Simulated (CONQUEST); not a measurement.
# MoS2 in CONQUEST: convergence with k mesh

Aim: find how far k mesh must go before the results for MoS2 settle, at PBEsol. This setting moves, with any that are tied to it; all else stays.

All numbers are computed with CONQUEST 1.3; they aren't measurements. Logs are shortened: lines on timing, memory, paths and dates and some standing lists are left out, and cuts for length are marked.

### 1 The cell of the first run

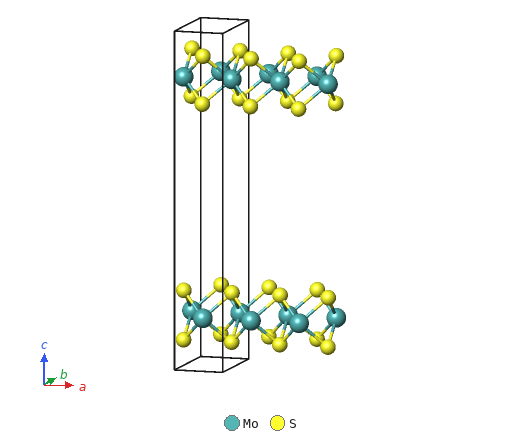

The structure, seen slightly off an axis (molybdenum teal, sulfur yellow).

The cell isn't the ideal one: atoms moved at random.

### 2 With k mesh 1 × 1 × 1

Conquest_input

```
IO.Title MoS2
IO.Coordinates coords.dat
IO.FractionalAtomicCoords T
IO.Iprint 2
IO.Iprint_init 1
General.NumberOfSpecies 2
General.PseudopotentialType hamann
AtomMove.TypeOfRun static
AtomMove.FullStress T
Grid.GridCutoff 120
DM.SolutionMethod diagon
Diag.MPMesh T
Diag.GammaCentred T
Diag.MPMeshX 1
Diag.MPMeshY 1
Diag.MPMeshZ 1
Diag.kT 0.00183747
minE.SCTolerance 1e-6
SC.MaxIters 100
IO.AtomChargeOutput T
SC.KerkerPreCondition T
SC.KerkerFactor 0.3
SC.LinearMixingFactor 0.3
%block ChemicalSpeciesLabel
1 95.940 Mo
2 32.070 S
%endblock
```

coords.dat

```
    6.0179111844     0.0000000000     0.0000000000
    0.0000000000    10.4233279275     0.0000000000
    0.0000000000     0.0000000000    40.9513755950
12
  0.4963165000   0.1719205000   0.1490940000 1 T T T
  0.9963165000   0.6719205000   0.1490940000 1 T T T
  0.0058485000   0.3389545000   0.8515400000 1 T T T
  0.5058485000   0.8389545000   0.8515400000 1 T T T
  0.0122935000   0.3353195000   0.2215660000 2 T T T
  0.5122935000   0.8353195000   0.2215660000 2 T T T
  0.0005250000   0.6657720000   0.9226780000 2 T T T
  0.5005250000   0.1657720000   0.9226780000 2 T T T
  0.0111360000   0.3255390000   0.0763030000 2 T T T
  0.5111360000   0.8255390000   0.0763030000 2 T T T
  0.4884745000   0.1644935000   0.7816020000 2 T T T
  0.9884745000   0.6644935000   0.7816020000 2 T T T
```

Potentials or basis: PseudoDojo NC PBEsol, DZP, grid cutoff 120 Ha.

Started as:

```console
OMP_NUM_THREADS=1 Conquest
```

Run time: 4.6 min. Hardware: 1 thread of Intel Xeon 6975P-C (Granite Rapids), shared host; peak memory 1.5 GiB.

The calculation stopped without meeting its thresholds.

### 3 With k mesh 2 × 1 × 1

Conquest_input: that of step 2 with these lines changed.

```diff
@@ -13,3 +13,3 @@
 Diag.GammaCentred T
-Diag.MPMeshX 1
+Diag.MPMeshX 2
 Diag.MPMeshY 1
```

coords.dat is that of step 2.

Potentials or basis: PseudoDojo NC PBEsol, DZP, grid cutoff 120 Ha.

Started as:

```console
OMP_NUM_THREADS=1 Conquest
```

Run time: 2.2 min. Hardware: 1 thread of Intel Xeon 6975P-C (Granite Rapids), shared host; peak memory 1.8 GiB.

Results:

```yaml
Free_energy: -10054.6519 eV
Largest_force: 2.082 eV/Å
Band_gap_on_the_k_mesh: 1.67 eV
Mulliken_charges: Mo +0.45, +0.49; S -0.22, -0.24, -0.25 e
```

### 4 With k mesh 3 × 2 × 1

Conquest_input: that of step 3 with these lines changed.

```diff
@@ -13,4 +13,4 @@
 Diag.GammaCentred T
-Diag.MPMeshX 2
-Diag.MPMeshY 1
+Diag.MPMeshX 3
+Diag.MPMeshY 2
 Diag.MPMeshZ 1
```

coords.dat is that of step 3.

Started as:

```console
OMP_NUM_THREADS=1 Conquest
```

Wall time 2 min (1 thread of Intel Xeon 6975P-C (Granite Rapids), shared host); peak memory 1.8 GiB.

What came out:

| Quantity | Value |
| --- | --- |
| Free energy | -10055.0931 eV |
| Largest force | 1.377 eV/Å |
| Band gap on the k mesh | 1.16 eV |
| Mulliken charges | Mo +0.44, +0.49; S -0.22, -0.24, -0.25 e |

### 5 With k mesh 4 × 2 × 1

Conquest_input: that of step 4 with these lines changed.

```diff
@@ -13,3 +13,3 @@
 Diag.GammaCentred T
-Diag.MPMeshX 3
+Diag.MPMeshX 4
 Diag.MPMeshY 2
```

coords.dat is that of step 4.

Started as:

```console
OMP_NUM_THREADS=1 Conquest
```

Run time: 2.2 min. Hardware: 1 thread of Intel Xeon 6975P-C (Granite Rapids), shared host; peak memory 1.8 GiB.

Results:

```yaml
Free_energy: -10055.1073 eV
Largest_force: 1.317 eV/Å
Band_gap_on_the_k_mesh: 1.31 eV
Mulliken_charges: Mo +0.44, +0.49; S -0.22, -0.24, -0.25 e
```

### 6 With k mesh 5 × 3 × 1

Conquest_input: that of step 5 with these lines changed.

```diff
@@ -13,4 +13,4 @@
 Diag.GammaCentred T
-Diag.MPMeshX 4
-Diag.MPMeshY 2
+Diag.MPMeshX 5
+Diag.MPMeshY 3
 Diag.MPMeshZ 1
```

coords.dat is that of step 5.

Potentials or basis: PseudoDojo NC PBEsol, DZP, grid cutoff 120 Ha.

Started as:

```console
OMP_NUM_THREADS=1 Conquest
```

Wall time 2.2 min (1 thread of Intel Xeon 6975P-C (Granite Rapids), shared host); peak memory 1.8 GiB.

Results (log left out):

```yaml
Free_energy: -10055.2408 eV
Largest_force: 1.315 eV/Å
Band_gap_on_the_k_mesh: 1.33 eV
Mulliken_charges: Mo +0.44, +0.50; S -0.22, -0.24, -0.25 e
```

### 7 With k mesh 6 × 4 × 1

Conquest_input: that of step 6 with these lines changed.

```diff
@@ -13,4 +13,4 @@
 Diag.GammaCentred T
-Diag.MPMeshX 5
-Diag.MPMeshY 3
+Diag.MPMeshX 6
+Diag.MPMeshY 4
 Diag.MPMeshZ 1
```

coords.dat is that of step 6.

Started as:

```console
OMP_NUM_THREADS=1 Conquest
```

It took 2.7 min on 1 thread of Intel Xeon 6975P-C (Granite Rapids), shared host; peak memory 1.8 GiB.

It converged, with:

- Free energy: -10055.2454 eV
- Largest force: 1.318 eV/Å
- Band gap on the k mesh: 1.15 eV
- Mulliken charges: Mo +0.44, +0.50; S -0.22, -0.24, -0.25 e

### 8 With k mesh 7 × 4 × 1

Conquest_input: that of step 7 with these lines changed.

```diff
@@ -13,3 +13,3 @@
 Diag.GammaCentred T
-Diag.MPMeshX 6
+Diag.MPMeshX 7
 Diag.MPMeshY 4
```

coords.dat is that of step 7.

Started as:

```console
OMP_NUM_THREADS=1 Conquest
```

It took 2.6 min on 1 thread of Intel Xeon 6975P-C (Granite Rapids), shared host; peak memory 1.8 GiB.

It converged, with:

* Free energy: -10055.2470 eV
* Largest force: 1.321 eV/Å
* Band gap on the k mesh: 1.21 eV
* Mulliken charges: Mo +0.44, +0.50; S -0.22, -0.24, -0.25 e

### 9 With k mesh 8 × 5 × 2

Conquest_input: that of step 8 with these lines changed.

```diff
@@ -13,5 +13,5 @@
 Diag.GammaCentred T
-Diag.MPMeshX 7
-Diag.MPMeshY 4
-Diag.MPMeshZ 1
+Diag.MPMeshX 8
+Diag.MPMeshY 5
+Diag.MPMeshZ 2
 Diag.kT 0.00183747
```

coords.dat is that of step 8.

Potentials or basis: PseudoDojo NC PBEsol, DZP, grid cutoff 120 Ha.

Started as:

```console
OMP_NUM_THREADS=1 Conquest
```

It took 4.7 min on 1 thread of Intel Xeon 6975P-C (Granite Rapids), shared host; peak memory 1.8 GiB.

The run converged. Its results:

```
Free energy            : -10055.2488 eV
Largest force          : 1.321 eV/Å
Band gap on the k mesh : 1.23 eV
Mulliken charges       : Mo +0.44, +0.50; S -0.22, -0.24, -0.25 e
```

### 10 With k mesh 10 × 6 × 2

Conquest_input: that of step 9 with these lines changed.

```diff
@@ -13,4 +13,4 @@
 Diag.GammaCentred T
-Diag.MPMeshX 8
-Diag.MPMeshY 5
+Diag.MPMeshX 10
+Diag.MPMeshY 6
 Diag.MPMeshZ 2
```

coords.dat is that of step 9.

Started as:

```console
OMP_NUM_THREADS=1 Conquest
```

Run time: 6.9 min. Hardware: 1 thread of Intel Xeon 6975P-C (Granite Rapids), shared host; peak memory 1.8 GiB.

The run converged. Its results:

| Property | Result |
| --- | --- |
| Free energy | -10055.2493 eV |
| Largest force | 1.321 eV/Å |
| Band gap on the k mesh | 1.18 eV |
| Mulliken charges | Mo +0.44, +0.50; S -0.22, -0.24, -0.25 e |

### 11 With k mesh 12 × 7 × 2

Conquest_input: that of step 10 with these lines changed.

```diff
@@ -13,4 +13,4 @@
 Diag.GammaCentred T
-Diag.MPMeshX 10
-Diag.MPMeshY 6
+Diag.MPMeshX 12
+Diag.MPMeshY 7
 Diag.MPMeshZ 2
```

coords.dat is that of step 10.

Potentials or basis: PseudoDojo NC PBEsol, DZP, grid cutoff 120 Ha.

Started as:

```console
OMP_NUM_THREADS=1 Conquest
```

What it wrote:

```text
Simulation cell dimensions:     6.0179 a0 x    10.4233 a0 x    40.9514 a0

      Atomic coordinates (a0)
         Atom         X         Y         Z  Species
            1    2.9868    1.7920    6.1056        1
            2    5.9957    7.0036    6.1056        1
            3    0.0352    3.5330   34.8717        1
            4    3.0442    8.7447   34.8717        1
            5    0.0740    3.4951    9.0734        2
            6    3.0829    8.7068    9.0734        2
            7    0.0032    6.9396   37.7849        2
            8    3.0121    1.7279   37.7849        2
            9    0.0670    3.3932    3.1247        2
           10    3.0760    8.6049    3.1247        2
           11    2.9396    1.7146   32.0077        2
           12    5.9486    6.9262   32.0077        2

         Monkhorst-Pack mesh:  12 x   7 x   2 gamma-centred
        This calculation includes non-local pseudopotentials,
         with a maximum core radius of      7.91802317

    Job title: MoS2
    Job to be run: static calculation

[... 5 lines left out ...]
      Using Fermi-Dirac smearing

    Integration grid size:     32 x   60 x  216

    Integration grid spacing:  0.188 a0 x 0.174 a0 x 0.190 a0

    Number of species:  2
    --------------------------------------------------------
    |   #  mass (au)  Charge (e)  SF Rad (a0)  NSF  Label  |
    --------------------------------------------------------
    |   1     95.940      14.000        8.152   19  Mo     |
    |   2     32.070       6.000        6.446   13  S      |
    --------------------------------------------------------
[... 34 lines left out ...]
    PulayMixSC: Pulay iteration     2 residual:              0.24687E-02
          Harris-Foulkes Energy            :      -369.527040810798667 Ha
          (TS=0 as O(N) or entropic contribution is negligible)
          DFT Total Energy                 :      -369.514131156047256 Ha
          Total number of electrons        :       104.000070492208891
    PulayMixSC: Pulay iteration     3 residual:              0.64960E-03
          Harris-Foulkes Energy            :      -369.541074365631516 Ha
          (TS=0 as O(N) or entropic contribution is negligible)
[... 118 lines left out ...]
          Harris-Foulkes Energy            :      -369.523597750336421 Ha
          (TS=0 as O(N) or entropic contribution is negligible)
          DFT Total Energy                 :      -369.523592970198877 Ha
          Total number of electrons        :       104.000073332125837
    PulayMixSC: Pulay iteration    28 residual:              0.10572E-05
          Harris-Foulkes Energy            :      -369.523597555136575 Ha
          (TS=0 as O(N) or entropic contribution is negligible)
          DFT Total Energy                 :      -369.523593168908690 Ha
          Total number of electrons        :       104.000073338350873
    PulayMixSC: Pulay iteration    29 residual:              0.10094E-05
          Harris-Foulkes Energy            :      -369.523597329633560 Ha
          (TS=0 as O(N) or entropic contribution is negligible)
          DFT Total Energy                 :      -369.523593301688607 Ha
          Total number of electrons        :       104.000073335310532
    PulayMixSC: Pulay iteration    30 residual:              0.97215E-06
    PulayMixSC: Reached SCF tolerance of  0.97215E-06 after     30 iterations
      | Number of electrons      =       104.000073
      |* band energy as 2Tr[K.H] =       -84.725984333887027 Ha
      |  screened ion-ion energy =      -289.216805865378319 Ha
      |  Ha correction           =         3.681480695956221 Ha
      |  XC correction           =         0.737684078116316 Ha
      |* Harris-Foulkes energy   =      -369.523597329633560 Ha
      |* DFT total energy        =      -369.523593301688607 Ha
      |  estimated accuracy      =        -0.000004027944954 Ha

    force: Forces on atoms (Ha/a0)
    force:  Atom   X              Y              Z
    force:     1   0.0190575123  -0.0171893789  -0.0009459228
    force:     2   0.0190575123  -0.0171893789  -0.0009459228
    force:     3  -0.0150848783  -0.0170729770   0.0094885168
    force:     4  -0.0150848783  -0.0170729770   0.0094885168
    force:     5  -0.0097539791   0.0042607723  -0.0026196720
    force:     6  -0.0097539791   0.0042607723  -0.0026196720
    force:     7   0.0038534458   0.0075422897   0.0111847830
    force:     8   0.0038534458   0.0075422897   0.0111847830
    force:     9  -0.0097311728   0.0129833917   0.0024427625
    force:    10  -0.0097311728   0.0129833917   0.0024427625
    force:    11   0.0114917654   0.0091900399  -0.0192322205
    force:    12   0.0114917654   0.0091900399  -0.0192322205

    force: Maximum force :        0.01923222(Ha/a0) on atom        11 in z direction
    force: Force Residual:        0.02017114 Ha/a0
    force: Total stress:          1.07370546     0.52049600     0.48318658 GPa
                             0.52049600     1.00020081     0.67846234
                             0.48318658     0.67846234    -1.24664736
    force: Average pressure:     -0.27575297 GPa

    force: Finished force
    get_E_and_F: Change in energy during last step of electronic optimisation:  0.22550E-06

    BIBLIOGRAPHY: Please consider citing the following references in the conquest.bib file

    CONQUEST:         Bowler2002pt, Miyazaki2004, Nakata2020
    Basis:            Bowler2019
    DM:               Bowler:2006xr
    Pseudopotentials: Hamann2013, Bowler2019
    XC references from LibXC:
```

Wall time 8 min (1 thread of Intel Xeon 6975P-C (Granite Rapids), shared host); peak memory 1.8 GiB.

What came out:

* Free energy: -10055.2493 eV
* Largest force: 1.321 eV/Å
* Band gap on the k mesh: 1.15 eV
* Mulliken charges: Mo +0.44, +0.50; S -0.22, -0.24, -0.25 e

### 12 Summary

| k mesh | energy less the tightest run, at zero smearing (meV/atom) | largest force (eV/Å) | gap on the mesh (eV) | SCF cycles | CPU time (s) | peak memory (GiB) |
| --- | --- | --- | --- | --- | --- | --- |
| 1 × 1 × 1 | not converged | - | - | - | - | - |
| 2 × 1 × 1 | 49.79 | 2.082 | 1.671 | 35 | 130 | 1.8 |
| 3 × 2 × 1 | 13.02 | 1.377 | 1.163 | 28 | 120 | 1.8 |
| 4 × 2 × 1 | 11.83 | 1.317 | 1.312 | 30 | 130 | 1.8 |
| 5 × 3 × 1 | 0.71 | 1.315 | 1.326 | 29 | 130 | 1.8 |
| 6 × 4 × 1 | 0.32 | 1.318 | 1.151 | 30 | 160 | 1.8 |
| 7 × 4 × 1 | 0.19 | 1.321 | 1.211 | 30 | 150 | 1.8 |
| 8 × 5 × 2 | 0.05 | 1.321 | 1.230 | 30 | 280 | 1.8 |
| 10 × 6 × 2 | 0.00 | 1.321 | 1.179 | 30 | 410 | 1.8 |
| 12 × 7 × 2 | 0.00 | 1.321 | 1.151 | 30 | 480 | 1.8 |

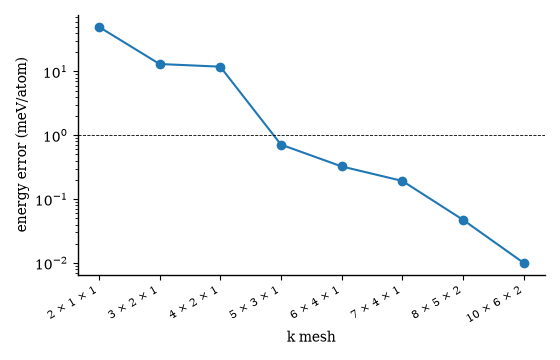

Size of the energy error against the tightest run, which is left out; errors under 0.01 meV/atom are drawn at 0.01, and the dashed line marks 1 meV/atom.

Against the tightest run, the energy stays within 1 meV/atom from 5 × 3 × 1 on; the largest force stays within 0.005 eV/Å from 6 × 4 × 1 on. Not settled before the last step: the gap on the mesh (to 0.01 eV). Meshes of other sizes hit other points, so gaps and Fermi surfaces needn't settle smoothly. The tightest run that finished is the yardstick and may itself not be fully converged.

Caveats: the basis of atomic orbitals isn't converged, which shifts pressures, moduli and gaps.
